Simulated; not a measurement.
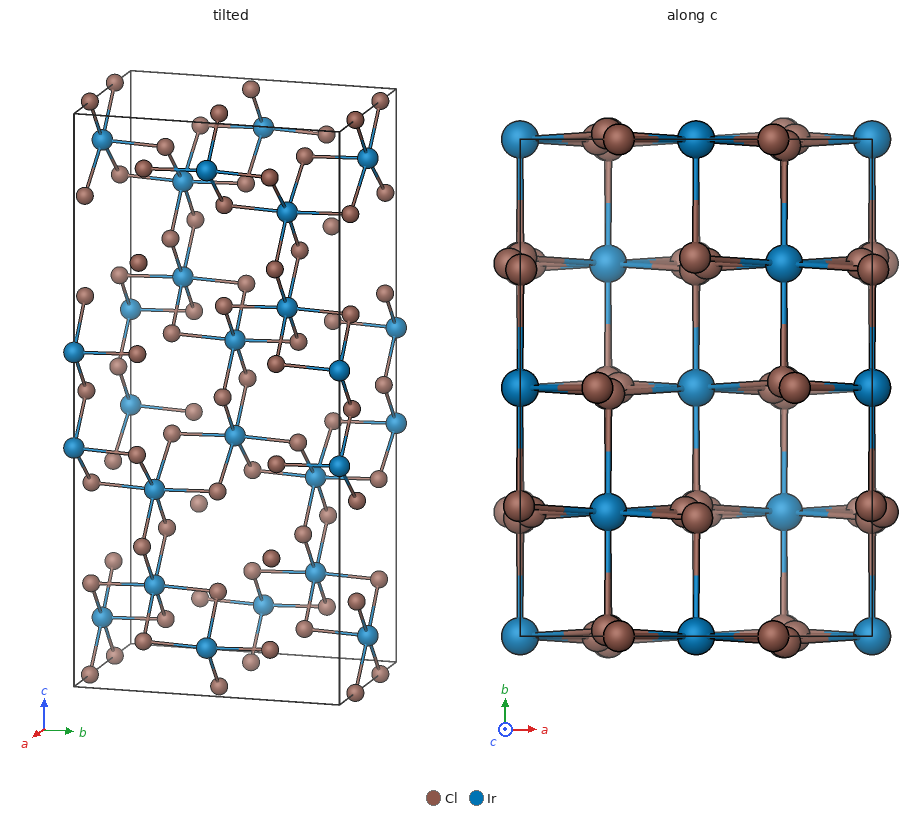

Structure drawing (ball-and-stick), viewed slightly off an axis and along the c axis. The edges of the conventional unit cell are marked. Cell: a = 7.05 Å, b = 9.95 Å, c = 21.12 Å, α = 90.00°, β = 90.00°, γ = 90.00°.

The picture shows a structure as deposited in the Crystallography Open Database, scaled to 104.4 % of the listed volume; the geometry isn't optimised. It was run through an electronic-structure code as a DFT input.

### What is this?

Formula: IrCl$_{3}$. The symmetry is that of Fddd (No. 70), on a face-centred orthorhombic lattice. Cell content 16 Ir, 48 Cl; Z = 16. The neighbours of Cl are two Ir in a bent arrangement at about 2.3 to 2.4 Å. The neighbours of Ir are six Cl in an octahedral arrangement at about 2.3 to 2.4 Å. The bonds build a three-dimensional framework.

Results below were computed with an electronic-structure code, DFT, PAW plane waves, r2SCAN; the settings were an energy cutoff of 500 eV, k-points about 0.23 Å⁻¹ apart, Gaussian smearing of 0.096 eV, no spin polarisation.

### Is it conducting or gapped at this level?

A semiconductor at this level, with a gap of 2.10 eV on the k-mesh.

### What charge does Bader's analysis assign to each element?

Ir +1.04 e; Cl -0.36 to -0.32 e.

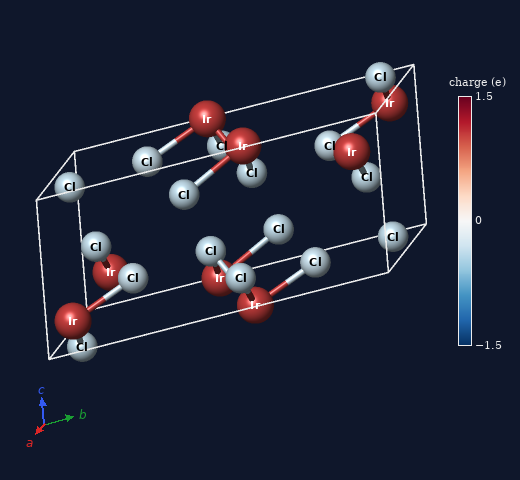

The atoms coloured by those charges. The run's cell of 16 atoms is drawn, so axes and origin can differ from the first picture.

### Can this geometry be taken as optimised?

No. The largest force is 0.91 eV/Å, on Cl. The pressure is -2.2 GPa, so the cell would contract.

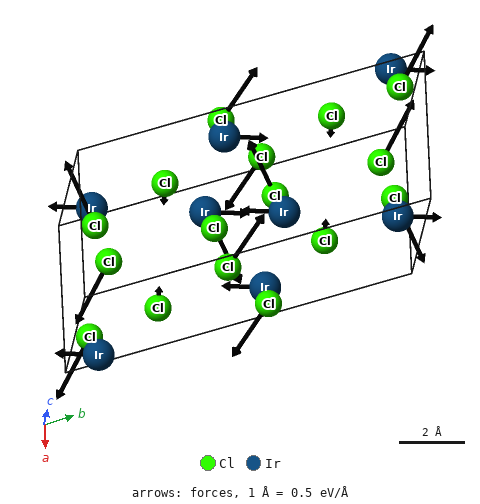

The forces as arrows. The run's cell of 16 atoms is drawn, so axes and origin can differ from the first picture.

The run behind this (16 atoms in its input) needed 3.3 min of wall time on one thread (processor not recorded). The command was `dft run input.yaml --threads 1 --pin off --max-ram 2560MiB --backend cpu --events-out ev --progress --plain --runs-dir out`. The program was a development build.
